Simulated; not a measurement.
## LiAl6As6 (charge +1): nudged elastic band (part 2 of 2)

The same run, continued: LiAl6As6 (defect cell, 13 atoms in the cell, total charge +1); DFT PBE, scalar-relativistic, plane waves, PAW, no spin polarisation; cutoff 420 eV, 2×3×3 k-mesh, Gaussian smearing of 0.02 eV. The structure derives from a Materials Project entry. It belongs to a series of runs on one base structure; here: climbing-image band for the jump of Li by 3.32 A.

Geometry of the input (Å; fractional positions):
```
0.0000  0.0000  -6.6412
0.0000  7.0003  0.0000
6.0625  -3.5002  0.0000
Al 1.0039  0.3501  1.0000
Al 1.0039  0.6499  0.6499
Al 1.0039  0.0000  0.3501
Al 0.4964  0.3325  0.3325
Al 0.4963  0.6675  1.0000
Al 0.4963  -0.0000  0.6675
As 0.6256  0.3352  1.0000
As 0.6256  0.6648  0.6648
As 0.6256  -0.0000  0.3352
As 0.1238  0.3221  0.3221
As 0.1238  0.6779  1.0000
As 0.1238  0.0000  0.6779
Li 0.8042  -0.0000  -0.0000
```

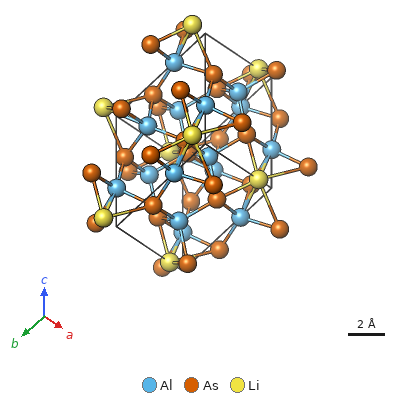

*The structure as given in the input (ball-and-stick view of the cell of the calculation, seen at an oblique angle; bonded neighbours outside the cell are drawn too).*

## Output, continued
```
--- Forces (eV/Å), atoms counted from 1 ---
  atom   1  Al    -0.00000194     0.02374941     0.02186119
  atom   2  Al    -0.02056599    -0.01187259     0.02188277
  atom   3  Al     0.02056639    -0.01187453     0.02187175
  atom   4  Al     0.02827459     0.01630351     0.01979281
  atom   5  Al    -0.00003189    -0.03269310     0.01981090
  atom   6  Al    -0.02831644     0.01629273     0.01978930
  atom   7  As    -0.00002844     0.00739786    -0.01845902
  atom   8  As    -0.00647109    -0.00374994    -0.01846470
  atom   9  As     0.00640688    -0.00374473    -0.01846099
  atom  10  As    -0.00625754    -0.00361536    -0.02131627
  atom  11  As    -0.00000138     0.00720346    -0.02131428
  atom  12  As     0.00624276    -0.00360864    -0.02130250
  atom  13  Li     0.00018426     0.00021171    -0.00572106
  max |Σ_I F_I| component: 3.01e-5 eV/Å
--- Band table (eV; the first three rows and the last of 9) ---
  k-point 0: bands = ["-39.4685", "-28.2328", "-28.2328", "-28.2318", "-28.2250", "-28.2249", "-28.2244", "-28.2217", "-28.2210", "-28.2210", "-28.2169", "-28.2169", "-28.2167", "-28.2157", "-28.2157", "-28.2157", "-28.0087", "-28.0080", "-28.0080", "-28.0005", "-28.0005", "-28.0005", "-27.9990", "-27.9990", "-27.9989", "-27.9892", "-27.9892", "-27.9888", "-27.9881", "-27.9881", "-27.9879", "-5.3095", "-4.3797", "-3.8754", "-3.8754", "-3.6383", "-3.6383", "1.0725", "1.0725", "1.3441", "1.3441", "1.3736", "2.5038", "2.6449", "3.5722", "3.7051", "4.3464", "4.3465", "4.3777", "4.3777", "4.7585", "5.4473", "5.4473", "6.1146", "6.1146", "8.2351", "8.7217", "9.1057", "9.3072", "9.8912", "9.8912", "10.1092", "10.1092", "10.1724", "10.1724", "10.6799", "11.2691", "11.2691"]
  k-point 1: bands = ["-39.4685", "-28.2327", "-28.2326", "-28.2321", "-28.2250", "-28.2250", "-28.2243", "-28.2215", "-28.2211", "-28.2210", "-28.2169", "-28.2169", "-28.2168", "-28.2158", "-28.2157", "-28.2155", "-28.0085", "-28.0081", "-28.0081", "-28.0006", "-28.0005", "-28.0004", "-27.9991", "-27.9990", "-27.9988", "-27.9893", "-27.9891", "-27.9889", "-27.9883", "-27.9881", "-27.9877", "-5.0253", "-4.3348", "-4.1545", "-4.0809", "-3.7254", "-3.6587", "0.8349", "1.1781", "1.3812", "1.5117", "1.9443", "3.2552", "3.4409", "3.4788", "3.6912", "3.8802", "3.9512", "4.3626", "4.5959", "4.7420", "4.8919", "5.1695", "5.5369", "5.6241", "8.5130", "8.9468", "9.1491", "9.2776", "9.3969", "9.6233", "10.3203", "10.4383", "10.6432", "10.7311", "10.8748", "10.9371", "11.0104"]
  k-point 2: bands = ["-39.4685", "-28.2327", "-28.2326", "-28.2321", "-28.2250", "-28.2250", "-28.2243", "-28.2215", "-28.2211", "-28.2210", "-28.2169", "-28.2169", "-28.2168", "-28.2158", "-28.2157", "-28.2155", "-28.0085", "-28.0081", "-28.0081", "-28.0006", "-28.0005", "-28.0004", "-27.9991", "-27.9990", "-27.9988", "-27.9893", "-27.9891", "-27.9889", "-27.9883", "-27.9881", "-27.9877", "-5.0253", "-4.3348", "-4.1545", "-4.0809", "-3.7254", "-3.6587", "0.8349", "1.1781", "1.3812", "1.5117", "1.9443", "3.2552", "3.4409", "3.4788", "3.6912", "3.8802", "3.9512", "4.3626", "4.5959", "4.7420", "4.8919", "5.1695", "5.5369", "5.6241", "8.5130", "8.9468", "9.1491", "9.2776", "9.3969", "9.6233", "10.3203", "10.4383", "10.6432", "10.7311", "10.8748", "10.9371", "11.0104"]
  k-point 8: bands = ["-39.4685", "-28.2326", "-28.2324", "-28.2324", "-28.2250", "-28.2250", "-28.2243", "-28.2212", "-28.2212", "-28.2212", "-28.2169", "-28.2169", "-28.2168", "-28.2158", "-28.2158", "-28.2155", "-28.0083", "-28.0082", "-28.0082", "-28.0007", "-28.0004", "-28.0004", "-27.9990", "-27.9990", "-27.9987", "-27.9894", "-27.9890", "-27.9890", "-27.9881", "-27.9881", "-27.9877", "-4.5525", "-4.5525", "-4.5211", "-3.8369", "-3.8369", "-3.8296", "1.2084", "1.2084", "1.2640", "2.1741", "2.2426", "2.2426", "3.1033", "3.1869", "3.1869", "4.2514", "4.2514", "4.6294", "5.1669", "5.1669", "5.2525", "5.3024", "5.3024", "5.4936", "8.0231", "8.1832", "8.1832", "8.8428", "8.8428", "8.9905", "9.9843", "10.0004", "10.0005", "11.4069", "11.4070", "11.5405", "11.6400"]
this run last wrote the band of iteration 3 to [file]
--- NEB band (7 images, 3 band iterations, 122 SCF iterations) ---
  forward barrier  = 0.702908 eV
  backward barrier = 0.702908 eV
  lagrangian_above_aufbau_ev (what the smearing adds, to first order; not taken off the barriers): saddle image -0.000000 eV, end points -0.000000 and -0.000000 eV
  climbing image's point = of an order that was not read
  energies are F+E_penalty+E_count in eV, relative to image 0
  image     s (Å)  Δ vs image 0  max|band force component| (eV/Å)
      0    0.0000      0.000000                                 —
      1    0.5360      0.147562                          7.470e-3
      2    1.0720      0.499913                          2.530e-2
  *   3    1.6082      0.702908                          3.270e-2
      4    2.1647      0.492821                          2.958e-2
      5    2.7212      0.143580                          1.579e-2
      6    3.2776      0.000000                                 —
  climbing-image geometry (image 3):
  cell:  # Å, volume = 281.8479 Å³
    - [0.0, 0.0, -6.6411715278]
    - [0.0, 7.0003498244, 0.0]
    - [6.0624807833, -3.5001749122, 0.0]
  atoms:
    - { symbol: Al, position: [1.0053618146925876, 0.33355972791354016, 0.9999983546593242] }
    - { symbol: Al, position: [1.0053622515229006, 0.6664345816544783, 0.6664356101417634] }
    - { symbol: Al, position: [1.0053621293336232, -2.7016924378786555e-6, 0.3335608448814635] }
    - { symbol: Al, position: [0.49103384003315714, 0.35233950796651825, 0.35234033118136915] }
    - { symbol: Al, position: [0.4910345765041351, 0.647650522102305, 0.999998200260827] }
    - { symbol: Al, position: [0.49103411664737584, -2.6908303958905755e-6, 0.6476527697833842] }
    - { symbol: As, position: [0.6294073827329962, 0.32985684221068956, 0.9999979022386375] }
    - { symbol: As, position: [0.6294072713894895, 0.6701327868535383, 0.6701336821296475] }
    - { symbol: As, position: [0.6294074278838787, -2.9762177976844217e-6, 0.32985930209498876] }
    - { symbol: As, position: [0.12191055363343657, 0.33351699399834417, 0.3335179446620903] }
    - { symbol: As, position: [0.1219109503882656, 0.6664776136947241, 0.9999983201114303] }
    - { symbol: As, position: [0.1219108521961472, -2.6129426345389284e-6, 0.6664787368567094] }
    - { symbol: Li, position: [0.559969523242006, -1.1734210872366172e-5, -7.918201636153284e-6] }
```

## The last band as extended XYZ (Å, eV, eV/Å)
```
13
Lattice="0.0000 0.0000 -6.6412 0.0000 7.0003 0.0000 6.0625 -3.5002 0.0000" Properties=species:S:1:pos:R:3:forces:R:3 image=0 energy=-32579.80887
Al    6.0625   -1.0493   -6.6672   -0.0001  -0.0013   0.0001
Al    3.9399    2.2747   -6.6672    0.0010   0.0007   0.0001
Al    2.1225   -1.2254   -6.6671   -0.0011   0.0006   0.0000
Al    2.0155    1.1637   -3.2964   -0.0007  -0.0004  -0.0012
Al    6.0625    1.1728   -3.2963    0.0000   0.0006  -0.0012
Al    4.0470   -2.3365   -3.2962    0.0005  -0.0003  -0.0012
As    6.0625   -1.1537   -4.1545    0.0001  -0.0001   0.0021
As    4.0303    2.3269   -4.1545    0.0000   0.0000   0.0021
As    2.0322   -1.1733   -4.1544   -0.0003   0.0002   0.0019
As    1.9526    1.1273   -0.8224   -0.0018  -0.0010   0.0021
As    6.0625    1.2455   -0.8223   -0.0001   0.0021   0.0016
As    4.1098   -2.3728   -0.8222    0.0018  -0.0011   0.0014
Li   -0.0003   -0.0001   -5.3409    0.0005   0.0002  -0.0077
13
Lattice="0.0000 0.0000 -6.6412 0.0000 7.0003 0.0000 6.0625 -3.5002 0.0000" Properties=species:S:1:pos:R:3:forces:R:3 image=1 energy=-32579.66131
Al    6.0625   -1.1169   -6.6813    0.0000   0.0273   0.0484
Al    3.9985    2.3085   -6.6813   -0.0236  -0.0136   0.0485
Al    2.0640   -1.1916   -6.6813    0.0236  -0.0137   0.0484
Al    2.0396    1.1776   -3.2734   -0.0426  -0.0246   0.0312
Al    6.0625    1.1450   -3.2734    0.0000   0.0492   0.0312
Al    4.0228   -2.3226   -3.2734    0.0426  -0.0246   0.0311
As    6.0625   -1.1465   -4.1608    0.0000   0.0057   0.0521
As    4.0241    2.3233   -4.1608   -0.0050  -0.0029   0.0520
As    2.0384   -1.1769   -4.1608    0.0049  -0.0029   0.0521
As    1.9951    1.1519   -0.8182   -0.0237  -0.0137   0.0350
As    6.0625    1.1964   -0.8182    0.0000   0.0274   0.0350
As    4.0674   -2.3483   -0.8182    0.0237  -0.0137   0.0350
Li   -0.0001    0.0000   -4.8070    0.0001   0.0001  -0.5000
13
Lattice="0.0000 0.0000 -6.6412 0.0000 7.0003 0.0000 6.0625 -3.5002 0.0000" Properties=species:S:1:pos:R:3:forces:R:3 image=2 energy=-32579.30896
Al    6.0625   -1.1519   -6.6845    0.0000   0.0205   0.0518
Al    4.0288    2.3260   -6.6845   -0.0178  -0.0103   0.0518
Al    2.0337   -1.1742   -6.6845    0.0178  -0.0103   0.0518
Al    2.0867    1.2047   -3.2592   -0.0389  -0.0225   0.0659
Al    6.0625    1.0906   -3.2592    0.0000   0.0449   0.0659
Al    3.9757   -2.2954   -3.2592    0.0389  -0.0225   0.0659
As    6.0625   -1.1578   -4.1729    0.0000   0.0478   0.0590
As    4.0339    2.3290   -4.1729   -0.0415  -0.0240   0.0590
As    2.0285   -1.1712   -4.1729    0.0414  -0.0240   0.0590
As    2.0163    1.1641   -0.8137   -0.0140  -0.0081   0.0314
As    6.0625    1.1720   -0.8137    0.0000   0.0161   0.0314
As    4.0462   -2.3361   -0.8137    0.0140  -0.0081   0.0314
Li   -0.0001    0.0000   -4.2638    0.0002   0.0002  -0.6244
13
Lattice="0.0000 0.0000 -6.6412 0.0000 7.0003 0.0000 6.0625 -3.5002 0.0000" Properties=species:S:1:pos:R:3:forces:R:3 image=3 energy=-32579.10596
Al    6.0625   -1.1651   -6.6768    0.0000   0.0237   0.0219
Al    4.0403    2.3326   -6.6768   -0.0206  -0.0119   0.0219
Al    2.0222   -1.1675   -6.6768    0.0206  -0.0119   0.0219
Al    2.1361    1.2332   -3.2610    0.0283   0.0163   0.0198
Al    6.0625    1.0336   -3.2610    0.0000  -0.0327   0.0198
Al    3.9264   -2.2669   -3.2610   -0.0283   0.0163   0.0198
As    6.0625   -1.1911   -4.1800    0.0000   0.0074  -0.0185
As    4.0627    2.3456   -4.1800   -0.0065  -0.0037  -0.0185
As    1.9998   -1.1546   -4.1800    0.0064  -0.0037  -0.0185
As    2.0219    1.1674   -0.8096   -0.0063  -0.0036  -0.0213
As    6.0625    1.1654   -0.8096    0.0000   0.0072  -0.0213
As    4.0405   -2.3328   -0.8096    0.0062  -0.0036  -0.0213
Li    0.0000   -0.0001   -3.7189    0.0002   0.0002  -0.0057
13
Lattice="0.0000 0.0000 -6.6412 0.0000 7.0003 0.0000 6.0625 -3.5002 0.0000" Properties=species:S:1:pos:R:3:forces:R:3 image=4 energy=-32579.31605
Al    6.0625   -1.1698   -6.6600    0.0000   0.0242  -0.0149
Al    4.0443    2.3349   -6.6600   -0.0210  -0.0121  -0.0149
Al    2.0182   -1.1652   -6.6600    0.0210  -0.0121  -0.0149
Al    2.1687    1.2521   -3.2841    0.0487   0.0281  -0.0548
Al    6.0625    0.9959   -3.2842    0.0000  -0.0563  -0.0548
Al    3.8937   -2.2481   -3.2842   -0.0487   0.0281  -0.0548
As    6.0625   -1.2390   -4.1730    0.0000  -0.0692  -0.0550
As    4.1042    2.3696   -4.1730    0.0600   0.0346  -0.0550
As    1.9582   -1.1306   -4.1730   -0.0600   0.0346  -0.0550
As    2.0199    1.1662   -0.8141    0.0031   0.0018  -0.0753
As    6.0625    1.1677   -0.8142    0.0000  -0.0036  -0.0753
As    4.0425   -2.3340   -0.8141   -0.0031   0.0018  -0.0753
Li    0.0000   -0.0001   -3.1538    0.0001   0.0001   0.5998
13
Lattice="0.0000 0.0000 -6.6412 0.0000 7.0003 0.0000 6.0625 -3.5002 0.0000" Properties=species:S:1:pos:R:3:forces:R:3 image=5 energy=-32579.66529
Al    6.0625   -1.1731   -6.6401    0.0000   0.0127  -0.0101
Al    4.0472    2.3366   -6.6401   -0.0110  -0.0063  -0.0101
Al    2.0153   -1.1635   -6.6401    0.0110  -0.0064  -0.0101
Al    2.1682    1.2518   -3.3170    0.0014   0.0008  -0.0626
Al    6.0625    0.9965   -3.3171    0.0000  -0.0016  -0.0625
Al    3.8943   -2.2484   -3.3171   -0.0014   0.0008  -0.0626
As    6.0625   -1.2696   -4.1547    0.0000  -0.0312  -0.0274
As    4.1307    2.3848   -4.1547    0.0271   0.0156  -0.0274
As    1.9318   -1.1154   -4.1547   -0.0271   0.0156  -0.0274
As    2.0212    1.1669   -0.8249    0.0085   0.0049  -0.0593
As    6.0625    1.1663   -0.8249    0.0000  -0.0099  -0.0593
As    4.0413   -2.3333   -0.8249   -0.0085   0.0049  -0.0593
Li    0.0000   -0.0001   -2.5840    0.0000   0.0000   0.4780
13
Lattice="0.0000 0.0000 -6.6412 0.0000 7.0003 0.0000 6.0625 -3.5002 0.0000" Properties=species:S:1:pos:R:3:forces:R:3 image=6 energy=-32579.80887
Al    6.0625   -1.1728   -6.6169    0.0000  -0.0008  -0.0012
Al    4.0470    2.3365   -6.6168    0.0005   0.0003  -0.0012
Al    2.0155   -1.1637   -6.6168   -0.0006   0.0003  -0.0012
Al    2.1225    1.2255   -3.3465   -0.0010  -0.0006   0.0000
Al    6.0625    1.0492   -3.3466   -0.0001   0.0012   0.0001
Al    3.9400   -2.2747   -3.3466    0.0011  -0.0007   0.0001
As    6.0625   -1.2455   -4.1430    0.0000  -0.0021   0.0021
As    4.1098    2.3728   -4.1428    0.0019   0.0010   0.0014
As    1.9526   -1.1273   -4.1429   -0.0018   0.0010   0.0016
As    2.0322    1.1733   -0.8338   -0.0003  -0.0001   0.0019
As    6.0625    1.1536   -0.8339    0.0001   0.0000   0.0021
As    4.0303   -2.3269   -0.8339    0.0001   0.0000   0.0021
Li   -0.0001   -0.0003   -2.0203    0.0001   0.0005  -0.0077
```

## Results in brief

| quantity | value |
| --- | --- |
| outcome | converged |
| highest image above the start | 0.703 eV |
| highest image above the end | 0.703 eV |
| electrons treated | 110 |
| wall time | 96 s (CPU time 4.5 min) |
| peak memory | 1.5 GiB |

The order of the saddle point was not checked.

Hardware: 4 threads of Arm Neoverse V2. The host was shared, and the program was a development build.
